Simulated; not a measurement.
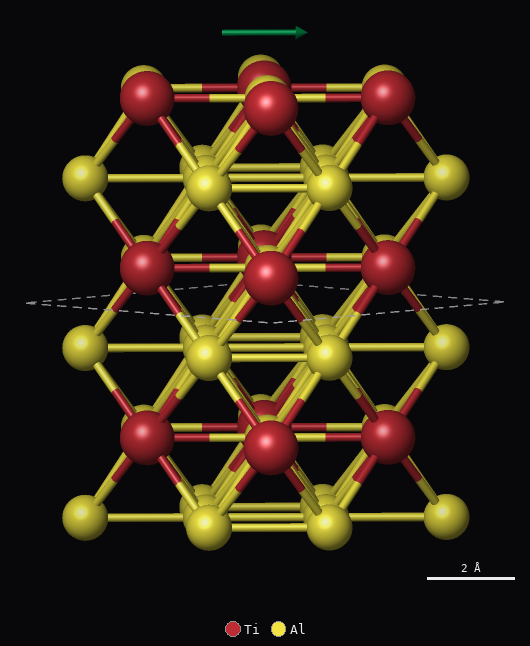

Energy scan for solid TiAl$_{3}$ (Pm-3m), in which the crystal above a cut along the (1 0 0) plane of the conventional cell (between a plane of Al below and one of Al/Ti above, 1.98 Å apart) is slid rigidly by fractions of an in-plane lattice vector 5.59 Å long (a generalised stacking fault). One cut stands in each cell, which starts 11.9 Å high; nothing is relaxed, and the dashed outline marks the cut, the arrow on top the direction of slip. The picture shows the perfect crystal around the cut (dashed). The picture is a ball-and-stick view of the layers on both sides of the cut, seen from the side, nearly along the cut plane.

All numbers below come from DFT r2SCAN, scalar-relativistic, plane waves, PAW. Settings: plane-wave cutoff 500 eV; k-point mesh 12 × 12 × 4; occupations gaussian; smearing width 0.15 eV; no spin polarisation. Energies (free energies at the smearing named) are counted from the relaxed crystal.

```
Ti Al
1.0
     0.00000   -3.95567    0.00000
     0.00000    0.00000   -3.95567
    11.86701    0.00000    0.00000
Ti Al
3 9
Direct
  0.00000 0.00000 0.00000
  0.00000 0.00000 0.33333
  0.00000 0.00000 0.66667
  0.50000 0.00000 0.16667
  0.50000 0.00000 0.50000
  0.50000 0.00000 0.83333
  0.00000 0.50000 0.16667
  0.00000 0.50000 0.50000
  0.00000 0.50000 0.83333
  0.50000 0.50000 0.00000
  0.50000 0.50000 0.33333
  0.50000 0.50000 0.66667
```

Question: Predict the energy profile (the slip: 0.000, 0.167, 0.333, 0.500, 1.000).

Answer:
```csv
slip (fraction of the lattice vector),γ (mJ/m²)
0.000,0
0.167,1434
0.333,1515
0.500,71
1.000,0
```

Points that are alike by symmetry were computed once.

The curve starts and ends at zero, since a full lattice vector restores the crystal. Its highest computed point is 1515 mJ/m² at slip 0.333. The points are too sparse to place its extrema closely. Relaxation across the fault would lower the values.

As a plot (hollow markers are points alike by symmetry):

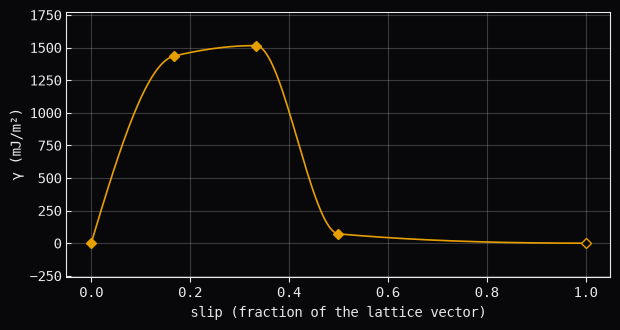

Timing: 4 of the runs behind this (r2SCAN single point; inputs of 12 atoms) needed 42 s to 2.5 min of wall time each, on 2 threads of Intel Xeon Platinum 8259CL (Skylake/Cascade Lake). Launch command: `dft run input.yaml --threads 2 --pin off --max-ram 5120MiB --backend cpu --events-out ev --progress --plain --runs-dir out`. The hosts were shared, and the program was a development build.
